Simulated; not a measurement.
Hg: geometry relaxation

The run: geometry relaxation of Hg (R-3m, 1 atom in the cell). Method and program: DFT PBE, scalar-relativistic, plane waves, PAW, no spin polarisation.

The structure derives from an entry of the Crystallography Open Database. Figures and captions count atoms from 1; the log counts them from 0 in places.

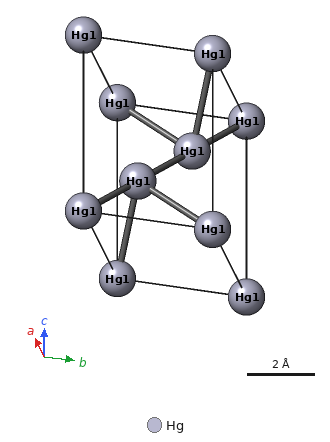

Fig. 1: The structure as given in the input (ball-and-stick view of the cell 3 times as large as that of the calculation, set on its symmetry axes, seen at an oblique angle; atoms are numbered from 1 in the order of the input).

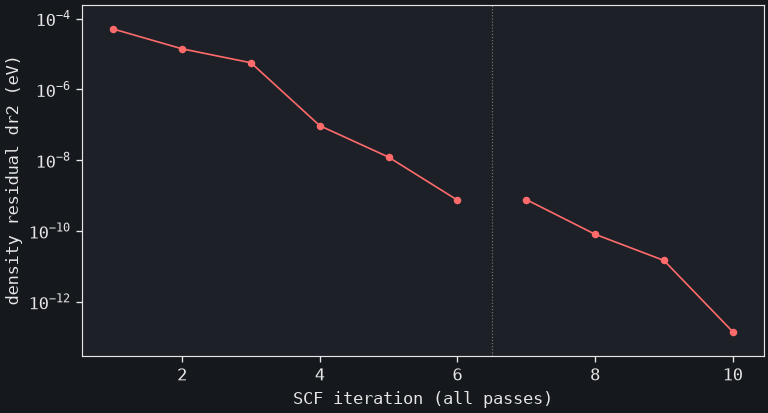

Fig. 2: Convergence of the self-consistent field: density residual dr2 against the SCF iteration. The dotted lines part the SCF passes of the relaxation: geometry steps, rejected trials and re-solves on a re-selected basis. The passes take 6 and 4 iterations.

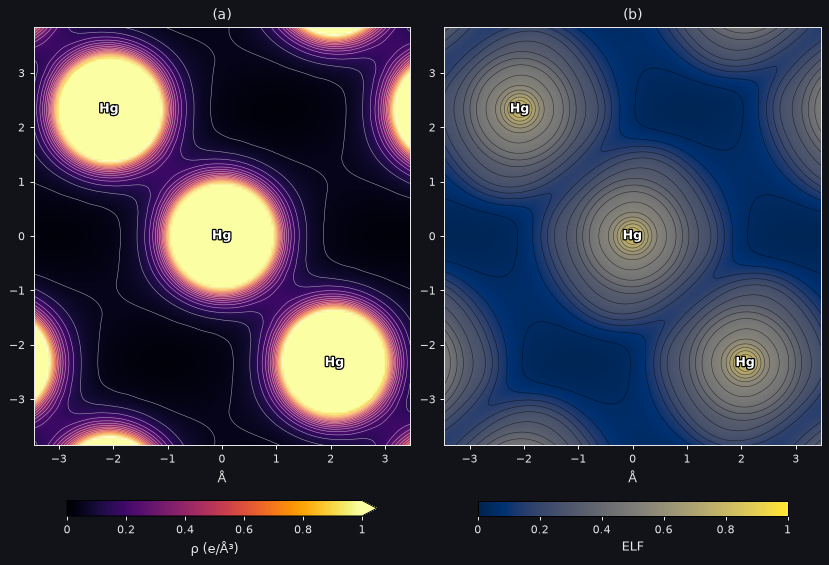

Fig. 3: (a) valence charge density (pseudo); (b) electron localisation function on the (110) plane of the conventional cell. The section cuts through Hg sites. Hg–Hg (3.12 Å): ρ is about 0.19 e/Å³ halfway; the ELF is about 0.15 at the midpoint; no localised pair between them. Away from the nuclei the density in this plane falls to 0.02 e/Å³ at its lowest. The strong features right at Hg lie inside the PAW spheres (semicore, d or f shells) and say nothing about bonding. In a PAW calculation such maps are meaningful between the atoms, not at the nuclei.

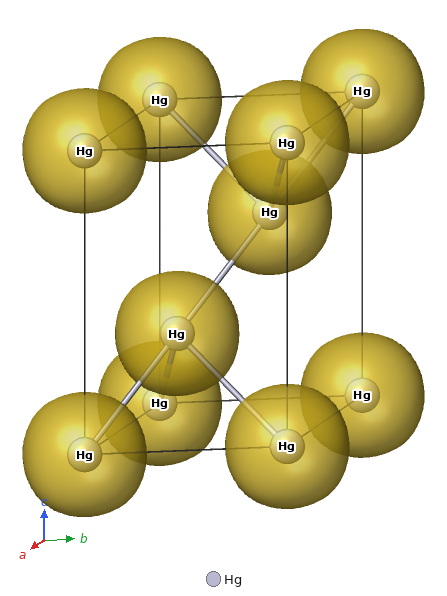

Fig. 4: Isosurface of the valence pseudo-density at 0.3 e/Å³ (yellow), seen slightly off an axis. Sticks mark near contacts. The outline is the cell set on symmetry axes. At this value the density breaks into separate islands; it holds about 90 % of the electrons treated as valence (semicore included). It is pinched off along the Hg–Hg (3.12 Å) contacts. On the grid the lowest density along these lines, outside the cores, is 0.19 e/Å³ (Hg–Hg, 3.12 Å).

The input that produced these results follows, with the program's output.

The input
```yaml
crystal:
  lattice:
    - [2.0208721189, 1.1667510618, 2.0741554266]
    - [-2.0208721189, 1.1667510618, 2.0741554266]
    - [0.0, -2.3335021236, 2.0741554266]
  atoms:
    - { symbol: Hg, position: [0.0, 0.0, 0.0] }
basis:
  ecutwfc: 420
kpoints:
  mp_grid: { grid: [15, 15, 15] }
hamiltonian:
  xc: pbe
scf:
  occupations: { method: gaussian, width: 0.1 }
output:
  forces: true
  stress: true
  eigenvalues: true
  write_density: true
  write_potential: true
  elf: true
  volumetric_format: npy
relax:
  adjacent_minimum: "off"
  f_tol: 0.005
  max_steps: 80
  cell: { stress_tol: 0.05 }
```

Command:
```bash
dft run input.yaml --threads 1 --pin off --max-ram 2560MiB --backend cpu --events-out ev --progress --plain --runs-dir out
```

The program's output
```
Engine: dft, aarch64-unknown-linux-gnu
Pseudopotentials: kind: paw
Pseudopotential: Hg, paw, valence charge 20, recommended cutoff 420 eV (normal), Hg.paw
Functional definition: PBE
  parameter kappa = 0.804
  parameter beta = 0.06672455060314922
  exchange = pbe_x(kappa = kappa, mu = beta*pi^2/3)
  correlation = pbe_c(beta = beta)
Crystal: 1 atoms, lattice volume = 29.343 Å³
Basis set: ecut = 420 eV, 571 PW (Γ), exchange–correlation on 48×48×48 points (8 copies of the dense FFT grid, shifted against one another)
Bands: 14, of which v1, the nominal top of the filled ones, is band 10 counted from 1 (9 counted from 0)
Symmetry: 12 space group operations
Space group: R-3m (ITA 166), of the structure as read, at distance tolerance 3.1e-5 Å
k-points: 344 of 3375
Non-local potential: Hg, projectors of the file, l = 0: 3, l = 1: 2, l = 2: 2, l = 3: 1
PAW form: soft (Blöchl's): semilocal exchange-correlation on the pseudo side does not see the compensation charge
PAW one-centre angular grid: Hg, 590 points (default); XC on 64 Gauss nodes
Initial density: superposition of atomic densities (neutral atoms: chi_scale 0, normalization atom), corrected by the library's trained network
Initial wavefunctions: pseudopotential atomic-orbital guess
Functional: x = pbe(κ = 0.804, μ = 0.2195149727645171), c = pbe(β = 0.06672455060314922)
SCF iter   1: F=—  HF=-13813.444080 eV  |F-HF|=—  |Δ(HF+E_count)|=         —  Δρ=5.37e-4  dr2=5.04e-5  ethr=1.77e-3  ⟨swp⟩=5.5  Hψ=24636  notcnv=0
preconditioner: auto → none  [insulator: Δε(μ)=0.113 eV  Ē_g=13.836 eV  σ=0.100 eV  W_gap=0.56  n_scr=6 (ndim 8)  ℏωp=23.7 eV  f_vac=0.055  D(μ)=0.19/eV (n_scr^D=0)  ε∞_Penn≈3.9]
SCF iter   2: F=—  HF=-13813.444588 eV  |F-HF|=—  |Δ(HF+E_count)|=   5.08e-4  Δρ=2.49e-4  dr2=1.39e-5  ethr=2.52e-7  ⟨swp⟩=2.6  Hψ=11360  notcnv=0
SCF iter   3: F=—  HF=-13813.444624 eV  |F-HF|=—  |Δ(HF+E_count)|=   3.60e-5  Δρ=1.45e-4  dr2=5.61e-6  ethr=6.96e-8  ⟨swp⟩=2.0  Hψ=6876  notcnv=0
iter 4 did not close the SCF: its close was put off for the readings that it lacked (scf_convergence_deferred on its scf_iter line)
SCF iter   4: F=-13813.444624 eV  HF=-13813.444624 eV  |F-HF|=1.10e-8  |Δ(HF+E_count)|=   3.65e-7  Δρ=1.92e-5  dr2=9.36e-8  ethr=2.80e-8  ⟨swp⟩=2.0  Hψ=6864  notcnv=0
iter 5 did not close the SCF: its close was put off for the readings that it lacked (scf_convergence_deferred on its scf_iter line)
SCF iter   5: F=-13813.444624 eV  HF=-13813.444624 eV  |F-HF|=5.22e-9  |Δ(HF+E_count)|=   4.29e-8  Δρ=5.32e-6  dr2=1.21e-8  ethr=4.68e-10  ⟨swp⟩=2.0  Hψ=6875  notcnv=0
SCF iter   6: F=-13813.444624 eV  HF=-13813.444624 eV  |F-HF|=3.93e-10  |Δ(HF+E_count)|=  7.09e-11  Δρ=1.34e-6  dr2=7.38e-10  ethr=6.07e-11  ⟨swp⟩=4.6  Hψ=23637  notcnv=0
SCF 1 converged in 6 iterations: F = -13813.444624 eV  dr2 = 7.38e-10
  greatest PAW one-centre occupation: 1.000 electrons in one spin orbital (limit 2), on the Hg atom at site 0 (counted from 0), in its partial waves of l = 0
relax step   1: F+E_penalty+E_count = -13813.44462365 eV  Δ(F+E_penalty+E_count) = +0.000e0 eV  max|allowed force component| = 0.000e0 eV/Å  Δτ_max = 0.0000 Å  P = -0.015 GPa  Ω = 29.343 Å³  (6 SCF iters, dr2 threshold 1.00e-7 eV, accepted)
Initial density: handed on by an earlier stage of this run
Initial wavefunctions: pseudopotential atomic-orbital guess (no wavefunctions were taken with the density)
iter 1 solved again at ethr=1.76e-9 eV; its pass at ethr=3.10e-3 eV (dr2=3.52e-7 eV) is discarded
SCF iter   1: F=—  HF=-13813.444624 eV  |F-HF|=—  |Δ(HF+E_count)|=         —  Δρ=1.40e-6  dr2=7.65e-10  ethr=1.76e-9  ⟨swp⟩=4.2  Hψ=40952  notcnv=0
preconditioner: auto → none  [insulator: Δε(μ)=0.113 eV  Ē_g=13.839 eV  σ=0.100 eV  W_gap=0.56  n_scr=6 (ndim 8)  ℏωp=23.7 eV  f_vac=0.058  D(μ)=0.19/eV (n_scr^D=0)  ε∞_Penn≈3.9]
SCF iter   2: F=—  HF=-13813.444624 eV  |F-HF|=—  |Δ(HF+E_count)|=   5.52e-7  Δρ=6.04e-7  dr2=8.00e-11  ethr=3.82e-12  ⟨swp⟩=2.1  Hψ=7749  notcnv=0
SCF iter   3: F=—  HF=-13813.444624 eV  |F-HF|=—  |Δ(HF+E_count)|=  7.28e-12  Δρ=2.07e-7  dr2=1.46e-11  ethr=1.00e-12  ⟨swp⟩=6.5  Hψ=23250  notcnv=0
SCF iter   4: F=-13813.444624 eV  HF=-13813.444624 eV  |F-HF|=1.82e-12  |Δ(HF+E_count)|=  1.82e-11  Δρ=2.25e-8  dr2=1.41e-13  ethr=1.00e-12  ⟨swp⟩=5.0  Hψ=18463  notcnv=0
SCF 2 converged in 4 iterations: F = -13813.444624 eV  dr2 = 1.41e-13
relax step   2: F+E_penalty+E_count = -13813.44462365 eV  Δ(F+E_penalty+E_count) = -3.220e-10 eV  max|allowed force component| = 0.000e0 eV/Å  Δτ_max = 0.0000 Å  P = -0.015 GPa  Ω = 29.343 Å³  stress off target by 1.75e-2 GPa  SCF on the basis re-selected at this cell (its energy is not comparable with the rows above)  (4 SCF iters)
basis re-selected at this cell: Δ(F+E_penalty+E_count) = -3.220e-10 eV, ΔP = -0.000 GPa vs the last step (what re-selecting the basis moved, of the pressure what is left beyond the Pulay correction that the steps carried, after the strain that the cell walked since its last selection, with what the two solves' SCF thresholds leave and, on support functions, any second-order correction that the steps lacked; it is no measure of the basis error at this ecutwfc). This SCF's stress stands 1.75e-2 GPa from its target on what of the cell is left free (relax.cell.stress_tol is 5.00e-2 GPa) and its largest allowed force component is 0.00e0 eV/Å (relax.f_tol is 5.00e-3 eV/Å): within both
SCF converged after 4 iterations
Free energy (F): -13813.444624 eV
Harris-Foulkes:  -13813.444624 eV  (|F-HF|=1.82e-12)
Internal energy: -13813.443685 eV  (E = F + TS)
E sigma→0 (E₀):  -13813.444154 eV
Entropy (-TS):   -0.000939 eV (-0.939 meV/atom)
Fermi energy:    11.085999 eV
--- Per-component energies (eV) ---
  E_band       = -457.575567
  E_kinetic    = 604.272038
  E_local      = -2901.829947  (includes V_loc(G=0)·N_el)
  E_nonlocal   = 72.409762
  E_hartree    = 1236.516798
  E_xc         = -220.365628
  E_vxc        = -262.116807  (∫ρ·V_xc dr)
  E_paw        = -9945.155054  (= ΣΔE_a)
  E_vpaw       = -443.345130  (= ΣTr[D̂ρ^β])
  E_aug_tail   = 0.000931  (compensation charges beyond the density's cutoff)
  E_ewald      = -2659.292584
  E_smearing   = -0.000939  (= −TS)
  E_closure    = 0.000000  (closes the sum)
  Σ components = -13813.444624   (vs F -13813.444624, Δ=0.00e0)
--- Forces (eV/Å), atoms counted from 1 ---
  atom   1  Hg     0.00000000     0.00000000    -0.00000000
  max |Σ_I F_I| component: 1.31e-31 eV/Å
--- Stress (GPa, compression-positive) ---
       -0.013534       0.000000      -0.000000
       -0.000000      -0.013534      -0.000000
       -0.000000       0.000000      -0.017451
  P = ⅓ Tr σ = -0.0148 GPa (-0.148 kbar)
--- Band table (eV; the first three rows and the last of 344) ---
  k-point 0: bands = ["-103.5162", "-51.9500", "-51.9456", "-51.9456", "3.3495", "3.6371", "3.6371", "5.1497", "5.1497", "5.1929", "20.8634", "20.8634", "21.0726", "24.3652"]
  k-point 1: bands = ["-103.5161", "-51.9506", "-51.9462", "-51.9455", "3.4222", "3.6422", "3.6812", "5.1293", "5.1435", "5.1835", "20.0051", "20.9531", "21.1080", "24.7720"]
  k-point 2: bands = ["-103.5161", "-51.9531", "-51.9469", "-51.9453", "3.5508", "3.6563", "3.8979", "5.0729", "5.1110", "5.1746", "18.3079", "21.2081", "21.3260", "25.1380"]
  k-point 343: bands = ["-103.5143", "-51.9834", "-51.9645", "-51.9645", "3.8501", "4.1026", "4.1159", "5.6526", "5.6646", "13.0383", "13.9033", "16.8192", "17.0318", "20.1942"]
--- Relaxed structure (1 steps of the walk, 1 accepted, 1 SCFs on fresh bases) ---
  F+E_penalty+E_count = -13813.44462365 eV   max|allowed force component| = 0.000e0 eV/Å   (the final SCF, on the basis selected at the relaxed cell)
  cell:  # Å, volume = 29.3433 Å³
    - [2.0208721188612677, 1.1667510618223622, 2.0741554266]
    - [-2.0208721188612677, 1.1667510618223622, 2.0741554266]
    - [0.0, -2.3335021236447244, 2.0741554266]
  atoms:
    - { symbol: Hg, position: [0.0, 0.0, 0.0] }
```

Trajectory as extended XYZ (Å, eV, eV/Å), 2 frames, from step=1 to step=2
```
1
Lattice="2.0209 1.1668 2.0742 -2.0209 1.1668 2.0742 0.0000 -2.3335 2.0742" Properties=species:S:1:pos:R:3:forces:R:3 step=1 energy=-13813.44462 pressure_GPa=-0.01
Hg    0.0000    0.0000    0.0000    0.0000   0.0000   0.0000
1
Lattice="2.0209 1.1668 2.0742 -2.0209 1.1668 2.0742 0.0000 -2.3335 2.0742" Properties=species:S:1:pos:R:3:forces:R:3 step=2 energy=-13813.44462 pressure_GPa=-0.01
Hg    0.0000    0.0000    0.0000    0.0000   0.0000   0.0000
```

Results in brief

```csv
quantity,value
outcome,converged
space group (tolerance 0.01 Å),R-3m (166)
electrons treated,20
free energy,−13813.4446 eV
Fermi energy,11.086 eV
gap on the k-point mesh,none (metallic)
pressure,−0.01 GPa
final volume,29.34 Å³
largest force (length of the vector) at the end,under 0.001 eV/Å
final cell,"a = 3.122 Å, b = 3.122 Å, c = 3.122 Å, α = 80.67°, β = 80.67°, γ = 80.67°"
hardware,"1 thread of Arm Neoverse V1, 24 GiB of memory available, shared host"
wall time,18 s
peak memory,0.41 GiB
```

Notes

Spin–orbit coupling is left out, which matters for Hg.
